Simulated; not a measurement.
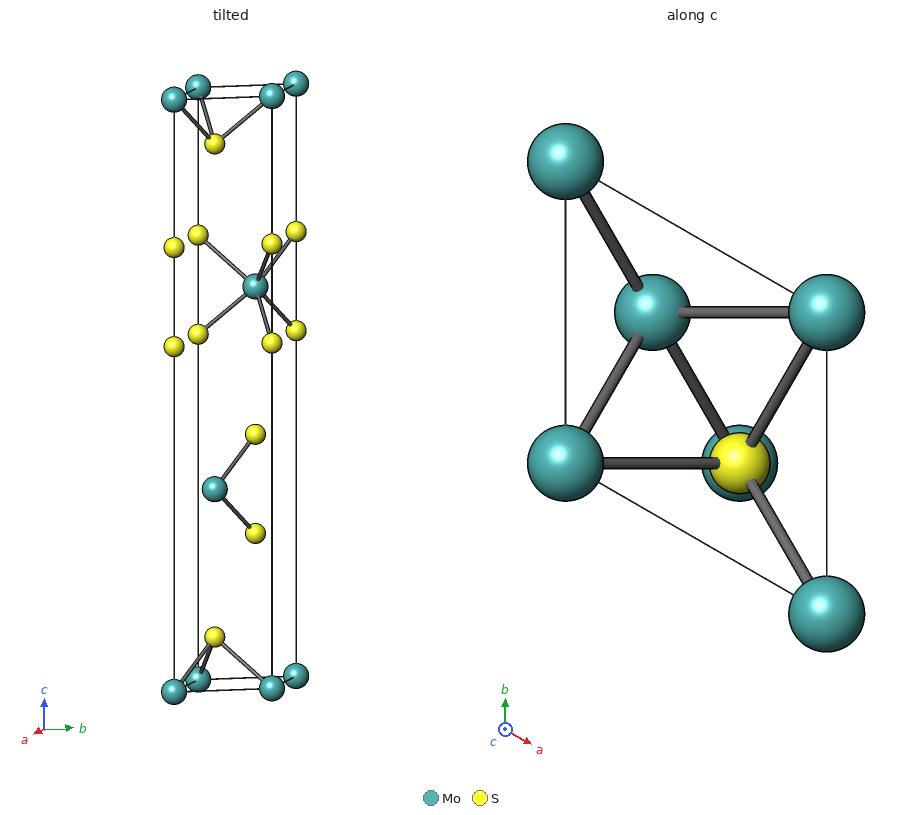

Drawn in the ball-and-stick manner and seen slightly off an axis and along the c axis. The wireframe shows the conventional unit cell.

MoS2, space group R3m (No. 160), a = 3.175 Å, b = 3.175 Å, c = 18.582 Å, α = 90.00°, β = 90.00°, γ = 120.00°. The structure comes from a structure listed in the Materials Project. Earlier steps of the study may have refined or changed the cell and positions. It went into a calculation with the program.

This one geometry was computed with an electronic-structure code (DFT, plane waves, PAW) at six levels of theory: LC-wPBE, r2SCAN0, HSE06, dielectric-dependent PBE0 (fraction 1/eps_inf of PBE), LDA and PBE.

### Which level gives the highest pressure at this volume, and what does that say about its equilibrium volume?

Highest: PBE (2.4 GPa), which points to the largest equilibrium volume. Lowest, with the smallest volume: LC-wPBE (-7.5 GPa). Levels within 0.5 GPa of each other can't be told apart.

### How does the band gap change with the level of theory?

LDA: a gap of 0.86 eV, indirect; PBE: a gap of 0.95 eV, indirect; dielectric-dependent PBE0 (fraction 1/eps_inf of PBE): a gap of 1.32 eV, indirect; HSE06: a gap of 1.43 eV, indirect; r2SCAN0: a gap of 2.13 eV, indirect; LC-wPBE: a gap of 5.27 eV, indirect.

### Collect the results in a table.

| level | cutoff (eV) | k-mesh of the run's cell | gap (eV) | pressure (GPa) |
| --- | --- | --- | --- | --- |
| LC-wPBE | 420 | 6×6×6 | 5.27 | -7.5 |
| r2SCAN0 | 500 | 6×6×6 | 2.13 | -3.0 |
| HSE06 | 420 | 6×6×6 | 1.43 | -2.4 |
| dielectric-dependent PBE0 (fraction 1/eps_inf of PBE) | 420 | 6×6×6 | 1.32 | 0.8 |
| LDA | 420 | 10×10×10 | 0.86 | -5.2 |
| PBE | 420 | 10×10×10 | 0.95 | 2.4 |

Gaps are taken on the k-mesh, the band path or extra points of each run.

Cost: 6 timed runs behind this (inputs of 3 atoms) needed 4.4 s to 3.9 min of wall time each (median 2.1 min), on 2 threads of AMD EPYC 7R13 (Zen 3), plus one NVIDIA H100 GPU for 4 of the runs. Of these: PBE band structure, 4.4 s on 2 threads; LDA single point, 4.5 s on 2 threads; r2SCAN0 single point, 2.5 min on one NVIDIA H100 GPU, with 2 threads; LC-wPBE single point, 3.1 min on one NVIDIA H100 GPU, with 2 threads. Each time covers all that its run computed. The hosts were shared, so the times are rough. The program was a development build.
